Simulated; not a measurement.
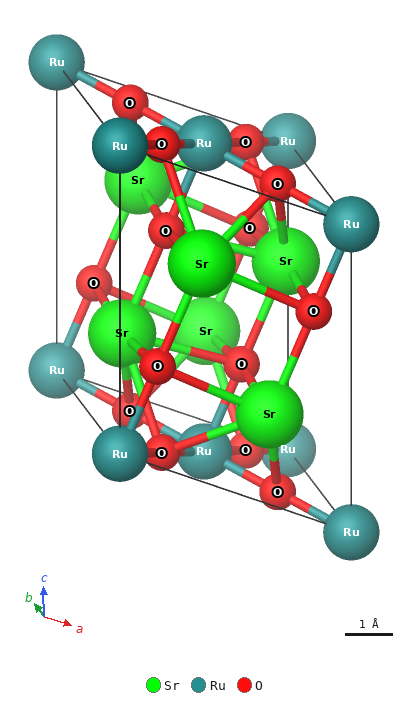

*The starting structure (ball-and-stick view of the reduced cell, seen slightly off an axis).*

**Sr2RuO4: geometry relaxation (part 1 of 4)**

Sr2RuO4 (14 atoms in the cell), computed with DFT PBE+U, scalar-relativistic, plane waves, PAW, Ueff = 2.5 eV on Ru d, spin-polarised.

The structure derives from an entry of the Crystallography Open Database. The run did not end well.

### Input
```yaml
crystal:
  lattice:
    - [1.9610788781, -1.9610788782, -6.3850774872]
    - [1.9610788781, -1.9610788779, 6.3850774873]
    - [-3.9221577561, -3.9221577563, 1.0e-10]
  atoms:
    - { symbol: Sr, position: [-0.3536399431, 0.3536399431, 0.0] }
    - { symbol: Sr, position: [-0.6463600569, 0.6463600569, 0.0] }
    - { symbol: Ru, position: [0.0, 0.0, 0.0], spin: 1.03 }
    - { symbol: O, position: [-0.25, -0.25, -0.25] }
    - { symbol: O, position: [0.25, 0.25, -0.25] }
    - { symbol: O, position: [-0.1622986188, 0.1622986188, 0.0] }
    - { symbol: O, position: [-0.8377013812, 0.8377013812, 0.0] }
    - { symbol: Sr, position: [0.1463600569, 0.8536399431, 0.5] }
    - { symbol: Sr, position: [-0.1463600569, 1.1463600569, 0.5] }
    - { symbol: Ru, position: [0.5, 0.5, 0.5], spin: -1.03 }
    - { symbol: O, position: [0.25, 0.25, 0.25] }
    - { symbol: O, position: [0.75, 0.75, 0.25] }
    - { symbol: O, position: [0.3377013812, 0.6622986188, 0.5] }
    - { symbol: O, position: [-0.3377013812, 1.3377013812, 0.5] }
basis:
  ecutwfc: 420
  ecutrho_ratio: 4
kpoints:
  mp_grid: { grid: [6, 6, 6] }
hamiltonian:
  xc: pbe
  hubbard: { sites: [{ species: Ru, l: d, u_eff: 2.5 }] }
scf:
  occupations: { method: gaussian, width: 0.05 }
  lower_state_search: "off"
output:
  forces: true
  stress: true
  eigenvalues: true
  populations: true
magnetization:
  spin_polarized: true
relax:
  f_tol: 0.01
  max_steps: 30
  cell: { stress_tol: 0.05 }
checkpoint:
  read: start.run
  write: ck
  compress: false
  write_wavefunctions: false
  write_every: 100000
```

Machine: 4 threads of AMD EPYC (Zen 4), 64 GiB of memory available, shared host.

Command:
```bash
dft run input.yaml --threads 4 --pin off --max-ram 10240MiB --backend cpu --events-out ev --progress --plain --runs-dir out
```

### What the program printed
```
Warning: checkpoint.read: spin seed differs: saved 01546604428e…, current 6fd3d485b881…; the loaded state replaces the seed-built initial guess (but the starting_ns of a DFT+U solve that opens without the state's occupation matrices), so the run may converge into the producing seed's basin, or, where the symmetry group that follows from this deck's starting moments and starting_ns does not hold the saved magnetisation, lose that magnetisation at its first build. Where atoms have moved since the state was saved, this difference can also decide whether moments are moved with them. A self-consistent run of this deck without the state starts from its starting moments and, under a DFT+U term, its starting_ns
checkpoint.read: the saved state is not known to keep all of this run's symmetry; the run is made under 2 of its 8 symmetry operations, on 112 k-points of its mesh in the place of 52
Sr: projections on atomic orbitals take those of the free atom [Ar 3d10] 4s2 4p6 5s2, of charge +0.00 (hamiltonian.pseudopotentials.projection_atoms); the dataset's partial waves leave at most 2.8e-6 of an orbital's norm unspanned inside its sphere
Ru: projections on atomic orbitals take those of the free atom [Ar 3d10] 4s2 4p6 4d7 5s1, of charge +0.00 (hamiltonian.pseudopotentials.projection_atoms); the dataset's partial waves leave at most 8.1e-6 of an orbital's norm unspanned inside its sphere
O: projections on atomic orbitals take those of the free atom [He] 2s2 2p4, of charge +0.00 (hamiltonian.pseudopotentials.projection_atoms); the dataset's partial waves leave at most 1.9e-8 of an orbital's norm unspanned inside its sphere
Engine: dft, x86_64-unknown-linux-gnu
Pseudopotentials: kind: paw
Pseudopotential: Sr, paw, valence charge 10, recommended cutoff 420 eV (normal), Sr.paw
Pseudopotential: Ru, paw, valence charge 16, recommended cutoff 420 eV (normal), Ru.paw
Pseudopotential: O, paw, valence charge 6, recommended cutoff 420 eV (normal), O.paw
Functional definition: PBE
  parameter kappa = 0.804
  parameter beta = 0.06672455060314922
  exchange = pbe_x(kappa = kappa, mu = beta*pi^2/3)
  correlation = pbe_c(beta = beta)
Crystal: 14 atoms, lattice volume = 196.447 Å³
Basis set: ecut = 420 eV, 3839 PW (Γ), exchange–correlation on 96×96×80 points (8 copies of the dense FFT grid, shifted against one another)
Bands: 76, of which v1, the nominal top of the filled ones, is band 60 counted from 1 (59 counted from 0)
Symmetry: 2 space group operations
k-points: 112 of 216
Non-local potential: Sr, projectors of the file, l = 0: 3, l = 1: 2, l = 2: 2
Non-local potential: Ru, projectors of the file, l = 0: 3, l = 1: 2, l = 2: 2, l = 3: 1
Non-local potential: O, projectors of the file, l = 0: 2, l = 1: 2, l = 2: 1
PAW form: soft (Blöchl's): semilocal exchange-correlation on the pseudo side does not see the compensation charge
PAW one-centre angular grid: Sr, 110 points (default); XC on 64 Gauss nodes
PAW one-centre angular grid: Ru, 590 points (default); XC on 64 Gauss nodes
PAW one-centre angular grid: O, 110 points (default); XC on 64 Gauss nodes
Initial density: read from a saved state, or passed on in memory by an earlier SCF of this step, an earlier step, the calling program or the single point that the run made first
Stability of the state it starts from, as read at its close in the collinear treatment: not read negative (Ritz values of 1 − χ₀K, real part plus size of imaginary part, from 0.0042 to 0.0074, by its mixing steps under the symmetry group of the SCF that read it); nothing settles its magnetic order
Starting moments: Σ|m| = 2.06 μB on 2 of 14 sites; this step starts from the density that it was given
Initial wavefunctions: pseudopotential atomic-orbital guess
Functional: x = pbe(κ = 0.804, μ = 0.2195149727645171), c = pbe(β = 0.06672455060314922)
iter 1 solved again at ethr=8.59e-7 eV; its pass at ethr=3.10e-3 eV (dr2=1.03e-3 eV) is discarded
SCF iter   1: F=—  HF=-30478.874257 eV  |F-HF|=—  |Δ(HF+E_count)|=         —  Δρ=3.99e-5 (↑3.99e-5 ↓3.99e-5)  dr2=6.25e-6  dr2_m=1.09e-6  M=0.000 μB ∫|m|=3.376 μB  β_m=0.30  ethr=8.59e-7  ⟨swp⟩=4.2  Hψ=130575  notcnv=0
preconditioner: auto → Resta (q_TF=auto, 2.513 Å⁻¹)  ε∞=4.7  [insulator: Δε(μ)=0.366 eV  Ē_g=13.488 eV  σ=0.050 eV  W_gap=1.00  n_scr=50 (ndim 8)  ℏωp=26.0 eV  f_vac=0.020  D(μ)=0.00/eV (n_scr^D=0)  ε∞_Penn≈4.7]
spin=Collinear: Resta preconditioning applied to the charge; magnetization (m = ρ↑ − ρ↓) channel mixes plain (no charge-response kernel on spin).
SCF iter   2: F=—  HF=-30478.874186 eV  |F-HF|=—  |Δ(HF+E_count)|=   7.08e-5  Δρ=2.38e-5 (↑2.38e-5 ↓2.38e-5)  dr2=7.33e-7  dr2_m=5.90e-7  M=-0.000 μB ∫|m|=3.376 μB  β_m=0.41  ethr=5.21e-9  ⟨swp⟩=2.4  Hψ=30798  notcnv=0
SCF iter   3: F=—  HF=-30478.874186 eV  |F-HF|=—  |Δ(HF+E_count)|=   5.29e-7  Δρ=1.35e-5 (↑1.35e-5 ↓1.34e-5)  dr2=1.74e-7  dr2_m=2.25e-7  M=0.000 μB ∫|m|=3.375 μB  β_m=0.62  ethr=8.33e-11  ⟨swp⟩=10.6  Hψ=85644  notcnv=0
iter 4 did not close the SCF: its close was put off for a magnetic moment that had not settled (scf_convergence_deferred on its scf_iter line)
SCF iter   4: F=-30478.874187 eV  HF=-30478.874187 eV  |F-HF|=7.98e-9  |Δ(HF+E_count)|=   3.32e-7  Δρ=3.10e-6 (↑3.00e-6 ↓3.10e-6)  dr2=1.33e-8  dr2_m=9.16e-9  M=-0.000 μB ∫|m|=3.375 μB  β_m=0.81  ethr=8.33e-11  ⟨swp⟩=5.5  Hψ=67099  notcnv=0
SCF iter   5: F=-30478.874187 eV  HF=-30478.874187 eV  |F-HF|=1.39e-8  |Δ(HF+E_count)|=   2.39e-8  Δρ=1.98e-6 (↑1.98e-6 ↓1.93e-6)  dr2=1.97e-8  dr2_m=2.12e-9  M=0.000 μB ∫|m|=3.375 μB  ethr=1.11e-11  ⟨swp⟩=2.0  Hψ=54679  notcnv=0
SCF 1 converged in 5 iterations: F = -30478.874187 eV  dr2 = 1.97e-8
  greatest PAW one-centre occupation: 0.999 electrons in one spin orbital (limit 2), on the Ru atom at site 2 (counted from 0), in its partial waves of l = 0
relax step   1: F+E_penalty+E_count = -30478.87418677 eV  Δ(F+E_penalty+E_count) = +0.000e0 eV  max|allowed force component| = 1.062e0 eV/Å  Δτ_max = 0.0000 Å  P = +0.178 GPa  Ω = 196.447 Å³  (5 SCF iters, dr2 threshold 1.00e-7 eV, accepted)
Crystal: 14 atoms, lattice volume = 197.525 Å³
Basis set: ecut = 420 eV, 3851 PW (Γ), exchange–correlation on 96×96×80 points (8 copies of the dense FFT grid, shifted against one another)
Initial density: handed on by an earlier stage of this run
Initial wavefunctions: those handed on with the density
iter 1 solved again at ethr=9.10e-5 eV; its pass at ethr=3.10e-3 eV (dr2=1.09e-1 eV) is discarded
SCF iter   1: F=—  HF=-30478.941840 eV  |F-HF|=—  |Δ(HF+E_count)|=         —  Δρ=3.42e-3 (↑3.42e-3 ↓3.42e-3)  dr2=1.09e-1  dr2_m=5.55e-3  M=0.000 μB ∫|m|=3.409 μB  β_m=0.30  ethr=9.10e-5  ⟨swp⟩=3.6  Hψ=80617  notcnv=0  defer=6
preconditioner: auto → Resta (q_TF=auto, 2.511 Å⁻¹)  ε∞=4.7  [insulator: Δε(μ)=0.480 eV  Ē_g=13.425 eV  σ=0.050 eV  W_gap=1.00  n_scr=50 (ndim 8)  ℏωp=25.9 eV  f_vac=0.016  D(μ)=0.00/eV (n_scr^D=0)  ε∞_Penn≈4.7]
spin=Collinear: Resta preconditioning applied to the charge; magnetization (m = ρ↑ − ρ↓) channel mixes plain (no charge-response kernel on spin).
SCF iter   2: F=—  HF=-30478.926318 eV  |F-HF|=—  |Δ(HF+E_count)|=   1.55e-2  Δρ=2.11e-3 (↑2.11e-3 ↓2.11e-3)  dr2=4.05e-2  dr2_m=2.64e-3  M=0.000 μB ∫|m|=3.417 μB  β_m=0.49  ethr=9.07e-5  ⟨swp⟩=1.5  Hψ=17306  notcnv=0  defer=14
SCF iter   3: F=—  HF=-30478.916746 eV  |F-HF|=—  |Δ(HF+E_count)|=   9.57e-3  Δρ=8.11e-4 (↑8.11e-4 ↓8.10e-4)  dr2=5.76e-3  dr2_m=4.48e-4  M=0.000 μB ∫|m|=3.427 μB  β_m=0.51  ethr=3.38e-5  ⟨swp⟩=2.6  Hψ=29636  notcnv=0  defer=18
SCF iter   4: F=—  HF=-30478.915611 eV  |F-HF|=—  |Δ(HF+E_count)|=   1.13e-3  Δρ=3.36e-4 (↑3.36e-4 ↓3.36e-4)  dr2=4.15e-4  dr2_m=6.51e-5  M=0.000 μB ∫|m|=3.435 μB  β_m=0.76  ethr=4.80e-6  ⟨swp⟩=2.0  Hψ=25168  notcnv=0  defer=18
SCF iter   5: F=—  HF=-30478.915620 eV  |F-HF|=—  |Δ(HF+E_count)|=   8.75e-6  Δρ=1.54e-4 (↑1.54e-4 ↓1.54e-4)  dr2=3.37e-5  dr2_m=2.35e-5  M=0.000 μB ∫|m|=3.440 μB  β_m=0.88  ethr=3.46e-7  ⟨swp⟩=2.0  Hψ=30373  notcnv=0  defer=18
SCF iter   6: F=—  HF=-30478.915701 eV  |F-HF|=—  |Δ(HF+E_count)|=   8.11e-5  Δρ=1.27e-4 (↑1.27e-4 ↓1.27e-4)  dr2=1.78e-5  dr2_m=1.69e-5  M=-0.000 μB ∫|m|=3.441 μB  β_m=0.94  ethr=2.81e-8  ⟨swp⟩=2.0  Hψ=30376  notcnv=0  defer=18
SCF iter   7: F=—  HF=-30478.915800 eV  |F-HF|=—  |Δ(HF+E_count)|=   9.92e-5  Δρ=1.06e-4 (↑1.06e-4 ↓1.05e-4)  dr2=1.88e-5  dr2_m=1.06e-5  M=0.000 μB ∫|m|=3.443 μB  β_m=0.97  ethr=1.48e-8  ⟨swp⟩=2.0  Hψ=30376  notcnv=0  defer=18
SCF iter   8: F=—  HF=-30478.915873 eV  |F-HF|=—  |Δ(HF+E_count)|=   7.29e-5  Δρ=1.05e-4 (↑8.93e-5 ↓1.05e-4)  dr2=3.91e-5  dr2_m=6.92e-6  M=-0.000 μB ∫|m|=3.443 μB  β_m=0.21  ethr=1.48e-8  ⟨swp⟩=2.0  Hψ=30377  notcnv=0  defer=18
SCF iter   9: F=—  HF=-30478.915902 eV  |F-HF|=—  |Δ(HF+E_count)|=   2.93e-5  Δρ=6.54e-5 (↑6.54e-5 ↓6.48e-5)  dr2=4.85e-6  dr2_m=4.40e-6  M=0.000 μB ∫|m|=3.444 μB  β_m=0.49  ethr=1.48e-8  ⟨swp⟩=2.0  Hψ=30400  notcnv=0  defer=18
SCF iter  10: F=—  HF=-30478.915961 eV  |F-HF|=—  |Δ(HF+E_count)|=   5.87e-5  Δρ=3.23e-5 (↑2.95e-5 ↓3.23e-5)  dr2=2.08e-6  dr2_m=8.57e-7  M=-0.000 μB ∫|m|=3.444 μB  β_m=0.74  ethr=1.17e-9  ⟨swp⟩=11.2  Hψ=94197  notcnv=0
SCF iter  11: F=—  HF=-30478.915973 eV  |F-HF|=—  |Δ(HF+E_count)|=   1.15e-5  Δρ=2.16e-5 (↑2.16e-5 ↓1.49e-5)  dr2=2.16e-6  dr2_m=1.79e-7  M=0.000 μB ∫|m|=3.445 μB  β_m=0.73  ethr=1.17e-9  ⟨swp⟩=7.0  Hψ=79839  notcnv=0
SCF iter  12: F=-30478.915973 eV  HF=-30478.915973 eV  |F-HF|=3.25e-8  |Δ(HF+E_count)|=   3.73e-7  Δρ=4.43e-6 (↑4.24e-6 ↓4.43e-6)  dr2=6.46e-8  dr2_m=1.34e-8  M=-0.000 μB ∫|m|=3.444 μB  ethr=1.17e-9  ⟨swp⟩=2.5  Hψ=62424  notcnv=0
SCF 2 converged in 12 iterations: F = -30478.915973 eV  dr2 = 6.46e-8
[... from here on the iterations of each SCF are left out, up to the last one ...]
relax step   2: F+E_penalty+E_count = -30478.91597303 eV  Δ(F+E_penalty+E_count) = -4.179e-2 eV  max|allowed force component| = 4.347e-1 eV/Å  Δτ_max = 0.0427 Å  P = -0.436 GPa  Ω = 197.525 Å³  energy of the carried Pulay correction = -3.325e-3 eV  (12 SCF iters, dr2 threshold 1.40e-6 eV, accepted)
[... from here on the SCF iterations and repeated set-up lines of each step are left out, up to the last step ...]
SCF 3 converged in 10 iterations: F = -30478.955170 eV  dr2 = 1.26e-6
relax step   3: F+E_penalty+E_count = -30478.95517038 eV  Δ(F+E_penalty+E_count) = -3.920e-2 eV  max|allowed force component| = 6.245e-2 eV/Å  Δτ_max = 0.0268 Å  P = -0.300 GPa  Ω = 197.123 Å³  energy of the carried Pulay correction = -2.087e-3 eV  (10 SCF iters, dr2 threshold 1.40e-6 eV, accepted)
SCF 4 converged in 9 iterations: F = -30478.957135 eV  dr2 = 1.58e-7
relax step   4: F+E_penalty+E_count = -30478.95713485 eV  Δ(F+E_penalty+E_count) = -1.964e-3 eV  max|allowed force component| = 1.300e-2 eV/Å  Δτ_max = 0.0029 Å  P = -0.033 GPa  Ω = 196.793 Å³  energy of the carried Pulay correction = -1.070e-3 eV  (9 SCF iters, dr2 threshold 5.30e-7 eV, accepted)
SCF 5 converged in 9 iterations: F = -30478.957399 eV  dr2 = 1.61e-8
relax step   5: F+E_penalty+E_count = -30478.95739861 eV  Δ(F+E_penalty+E_count) = -2.638e-4 eV  max|allowed force component| = 3.162e-3 eV/Å  Δτ_max = 0.0012 Å  P = +0.022 GPa  Ω = 196.733 Å³  energy of the carried Pulay correction = -8.829e-4 eV  (9 SCF iters, dr2 threshold 1.87e-8 eV, accepted)
SCF 6 converged in 9 iterations: F = -30478.957362 eV  dr2 = 3.58e-9
relax step   6: F+E_penalty+E_count = -30478.95736239 eV  Δ(F+E_penalty+E_count) = +3.621e-5 eV  max|allowed force component| = 2.210e-3 eV/Å  Δτ_max = 0.0006 Å  P = +0.014 GPa  Ω = 196.749 Å³  energy of the carried Pulay correction = -9.337e-4 eV  (9 SCF iters, dr2 threshold 8.11e-9 eV, accepted)
SCF 7 converged in 7 iterations: F = -30478.958187 eV  dr2 = 1.35e-10
relax step   7: F+E_penalty+E_count = -30478.95818666 eV  Δ(F+E_penalty+E_count) = -8.243e-4 eV  max|allowed force component| = 2.301e-3 eV/Å  Δτ_max = 0.0000 Å  P = +0.020 GPa  Ω = 196.749 Å³  stress off target by 6.10e-2 GPa  SCF on the basis re-selected at this cell (its energy is not comparable with the rows above)  (7 SCF iters)
SCF 8 converged in 5 iterations: F = -30478.958100 eV  dr2 = 7.73e-9
relax step   8: F+E_penalty+E_count = -30478.95809992 eV  Δ(F+E_penalty+E_count) = +8.674e-5 eV  max|allowed force component| = 1.459e-3 eV/Å  Δτ_max = 0.0005 Å  P = +0.001 GPa  Ω = 196.783 Å³  energy of the carried Pulay correction = -1.017e-4 eV  (5 SCF iters, dr2 threshold 9.31e-9 eV, accepted)
SCF 9 converged in 10 iterations: F = -30478.958078 eV  dr2 = 1.24e-10
relax step   9: F+E_penalty+E_count = -30478.95807844 eV  Δ(F+E_penalty+E_count) = +2.148e-5 eV  max|allowed force component| = 8.834e-4 eV/Å  Δτ_max = 0.0005 Å  P = -0.003 GPa  Ω = 196.791 Å³  energy of the carried Pulay correction = -1.268e-4 eV  (10 SCF iters, accepted)
SCF 10 converged in 11 iterations: F = -30478.958084 eV  dr2 = 5.05e-11
relax step  10: F+E_penalty+E_count = -30478.95808369 eV  Δ(F+E_penalty+E_count) = -5.251e-6 eV  max|allowed force component| = 1.095e-3 eV/Å  Δτ_max = 0.0004 Å  P = -0.002 GPa  Ω = 196.791 Å³  energy of the carried Pulay correction = -1.238e-4 eV  (11 SCF iters, accepted)
SCF 11 converged in 15 iterations: F = -30478.958094 eV  dr2 = 3.72e-12
relax step  11: F+E_penalty+E_count = -30478.95809406 eV  Δ(F+E_penalty+E_count) = -1.037e-5 eV  max|allowed force component| = 2.138e-3 eV/Å  Δτ_max = 0.0016 Å  P = +0.000 GPa  Ω = 196.790 Å³  energy of the carried Pulay correction = -1.218e-4 eV  (15 SCF iters, accepted)
SCF 12 converged in 20 iterations: F = -30478.958343 eV  dr2 = 5.64e-13
relax step  12: F+E_penalty+E_count = -30478.95834273 eV  Δ(F+E_penalty+E_count) = -2.487e-4 eV  max|allowed force component| = 1.615e-2 eV/Å  Δτ_max = 0.0200 Å  P = +0.029 GPa  Ω = 196.770 Å³  energy of the carried Pulay correction = -5.293e-5 eV  (20 SCF iters, accepted)
SCF 13 converged in 14 iterations: F = -30478.959912 eV  dr2 = 3.01e-8
relax step  13: F+E_penalty+E_count = -30478.95991153 eV  Δ(F+E_penalty+E_count) = -1.569e-3 eV  max|allowed force component| = 4.143e-2 eV/Å  Δτ_max = 0.0435 Å  P = +0.093 GPa  Ω = 196.752 Å³  energy of the carried Pulay correction = +2.012e-5 eV  (14 SCF iters, dr2 threshold 3.35e-8 eV, accepted)
SCF 14 converged in 16 iterations: F = -30478.956442 eV  dr2 = 3.13e-8
relax step  14: F+E_penalty+E_count = -30478.95644241 eV  Δ(F+E_penalty+E_count) = +3.469e-3 eV  max|allowed force component| = 1.492e-1 eV/Å  Δτ_max = 0.1401 Å  P = +0.477 GPa  Ω = 196.690 Å³  energy of the carried Pulay correction = +2.607e-4 eV  (16 SCF iters, dr2 threshold 3.37e-7 eV, rejected (line search))
SCF 15 converged in 20 iterations: F = -30478.969840 eV  dr2 = 2.16e-11
relax step  15: F+E_penalty+E_count = -30478.96984038 eV  Δ(F+E_penalty+E_count) = -9.929e-3 eV  max|allowed force component| = 5.698e-2 eV/Å  Δτ_max = 0.0701 Å  P = +0.084 GPa  Ω = 196.956 Å³  energy of the carried Pulay correction = -5.927e-4 eV  (20 SCF iters, accepted)
SCF 16 converged in 16 iterations: F = -30478.979250 eV  dr2 = 1.11e-8
relax step  16: F+E_penalty+E_count = -30478.97925036 eV  Δ(F+E_penalty+E_count) = -9.410e-3 eV  max|allowed force component| = 9.061e-2 eV/Å  Δτ_max = 0.0926 Å  P = +0.201 GPa  Ω = 197.094 Å³  energy of the carried Pulay correction = -9.936e-4 eV  (16 SCF iters, dr2 threshold 6.30e-7 eV, accepted)
SCF 17 converged in 16 iterations: F = -30478.968825 eV  dr2 = 4.81e-8
relax step  17: F+E_penalty+E_count = -30478.96882515 eV  Δ(F+E_penalty+E_count) = +1.043e-2 eV  max|allowed force component| = 1.602e-1 eV/Å  Δτ_max = 0.1492 Å  P = -0.132 GPa  Ω = 197.625 Å³  energy of the carried Pulay correction = -2.614e-3 eV  (16 SCF iters, dr2 threshold 1.40e-6 eV, rejected (line search))
SCF 18 converged in 20 iterations: F = -30478.991748 eV  dr2 = 6.05e-12
relax step  18: F+E_penalty+E_count = -30478.99174766 eV  Δ(F+E_penalty+E_count) = -1.250e-2 eV  max|allowed force component| = 4.571e-2 eV/Å  Δτ_max = 0.0555 Å  P = +0.018 GPa  Ω = 197.188 Å³  energy of the carried Pulay correction = -1.298e-3 eV  (20 SCF iters, accepted)
SCF 19 converged in 15 iterations: F = -30478.981197 eV  dr2 = 2.65e-8
relax step  19: F+E_penalty+E_count = -30478.98119650 eV  Δ(F+E_penalty+E_count) = +1.055e-2 eV  max|allowed force component| = 3.752e-1 eV/Å  Δτ_max = 0.0750 Å  P = +0.045 GPa  Ω = 197.470 Å³  energy of the carried Pulay correction = -2.143e-3 eV  (15 SCF iters, dr2 threshold 1.31e-7 eV, rejected (line search))
SCF 20 converged in 18 iterations: F = -30478.996003 eV  dr2 = 2.28e-12
relax step  20: F+E_penalty+E_count = -30478.99600288 eV  Δ(F+E_penalty+E_count) = -4.255e-3 eV  max|allowed force component| = 4.064e-2 eV/Å  Δτ_max = 0.0358 Å  P = -0.023 GPa  Ω = 197.311 Å³  energy of the carried Pulay correction = -1.669e-3 eV  (18 SCF iters, accepted)
SCF 21 converged in 16 iterations: F = -30478.995392 eV  dr2 = 6.91e-10
relax step  21: F+E_penalty+E_count = -30478.99539195 eV  Δ(F+E_penalty+E_count) = +6.109e-4 eV  max|allowed force component| = 1.013e-1 eV/Å  Δτ_max = 0.0187 Å  P = -0.039 GPa  Ω = 197.397 Å³  energy of the carried Pulay correction = -1.926e-3 eV  (16 SCF iters, dr2 threshold 1.03e-7 eV, rejected (line search))
SCF 22 converged in 19 iterations: F = -30478.996291 eV  dr2 = 8.31e-13
relax step  22: F+E_penalty+E_count = -30478.99629133 eV  Δ(F+E_penalty+E_count) = -2.884e-4 eV  max|allowed force component| = 5.749e-2 eV/Å  Δτ_max = 0.0090 Å  P = +0.065 GPa  Ω = 197.293 Å³  energy of the carried Pulay correction = -1.612e-3 eV  (19 SCF iters, accepted)
SCF 23 converged in 12 iterations: F = -30478.997028 eV  dr2 = 2.83e-8
```

Run time: the PBE+U cell relaxation behind this (14 atoms in its input) lasted 25 min of wall time on 4 threads of AMD EPYC 9R14 (Zen 4). The machine was shared with other jobs. The program was a development build.
